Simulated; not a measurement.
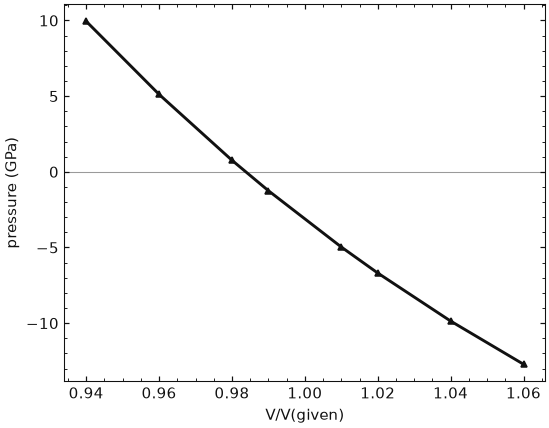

The picture above shows the pressure against V/V(given).

Computed with an electronic-structure code: periodic Kohn-Sham DFT of a crystal at fixed atoms, scaled to the stated factor times the given cell; pressure positive in compression, energy less spherical unpolarised free atoms. Level: PBEsol.

Question: For which of these solids was it computed?
A. TaN, Fm-3m (No. 225), 10.3 Å³/atom
B. ZrRu, Pm-3m (No. 221), 17.2 Å³/atom
C. Ga, I4/mmm (No. 139), 17.6 Å³/atom

Answer: B, ZrRu: pressure from −12.7 GPa to 9.9 GPa. The others give: Ga, pressure from −2.682 GPa to 3.418 GPa; TaN, pressure from −15.0 GPa to 31.0 GPa.

For Ga, limits of the calculation: PAW files made with PBE; no gap: field gradients move with the k mesh; the atomic fractions, and in a volume scan the shape, are frozen while scaling, which makes layered, chain and framework solids too stiff.

For TaN, limits of the calculation: PAW files made with PBE; no spin-orbit coupling on heavy atoms.

For ZrRu, limits of the calculation: PAW files made with PBE.

Run times: 22 timed runs behind this took 1.8 to 13 s of wall time each (median 4.4 s), on one thread of various Arm Neoverse and Intel Xeon processors. The hosts were shared, so the times are rough. The program was a development build.
